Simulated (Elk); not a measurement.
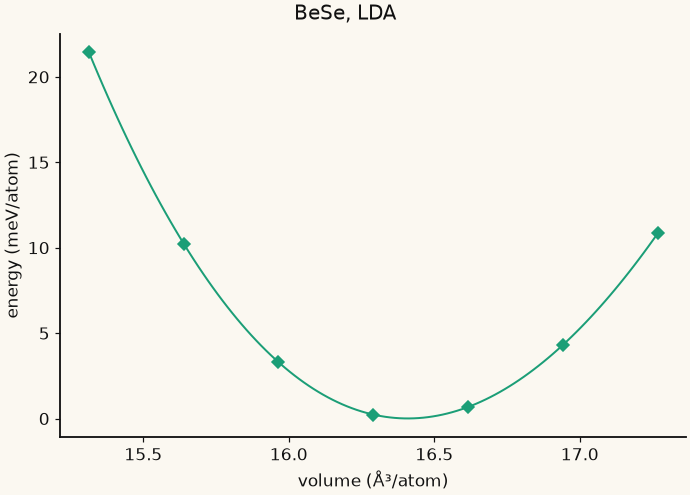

The picture above shows the energy against volume for BeSe, space group F-43m (No. 216).

The given structure:
```
Se Be
1.0
     0.00000    2.53500    2.53500
     2.53500    0.00000    2.53500
     2.53500    2.53500    0.00000
Se Be
1 1
Direct
  0.75000 0.75000 0.75000
  0.00000 0.00000 0.00000
```

Method: all-electron LAPW DFT, no spin polarisation; energies at scaled volumes of the given cell, shape and fractions fixed, counted from the fit's minimum, third-order Birch-Murnaghan fit (Elk 11.2.3 (patched build)). Level: LDA.

k mesh 9×9×9; occupations Fermi–Dirac; smearing width 0.05 eV; potentials APW+lo converged; program settings rgkmax 10.

This calculation gives: equilibrium volume 16.41 Å³/atom and bulk modulus 83.9 GPa.

Now the level changes from LDA to PBEsol. How do these quantities change?

The equilibrium volume rises from 16.41 to 16.87 Å³/atom (+2.8 %) and the bulk modulus falls from 83.9 to 79.5 GPa (−5.2 %).

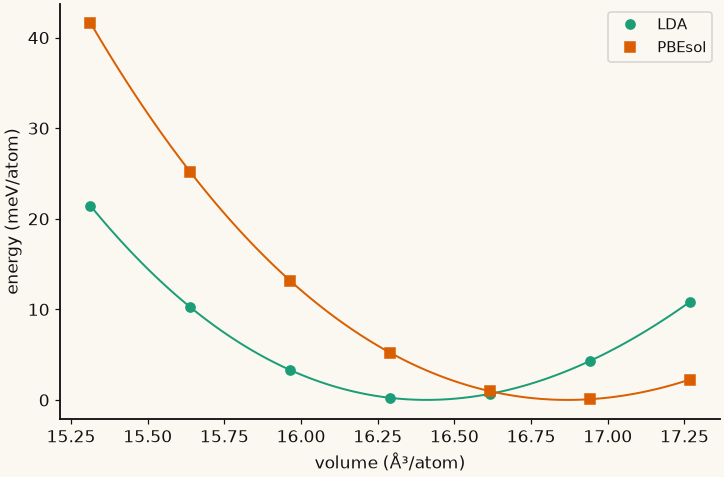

The two results together.

V0 and the bulk modulus come from third-order Birch–Murnaghan fits.

Wall time of the runs with 2 atoms in the input: LDA equation of state, 17 min on 4 threads of Intel Xeon at 2.5 GHz (Skylake/Cascade Lake); PBEsol equation of state, 23 min on 2 threads of Arm Neoverse V2. Launch command of the longer: `OMP_NUM_THREADS=2 elk`. Each time covers all that its run computed. The hosts were shared with other jobs.
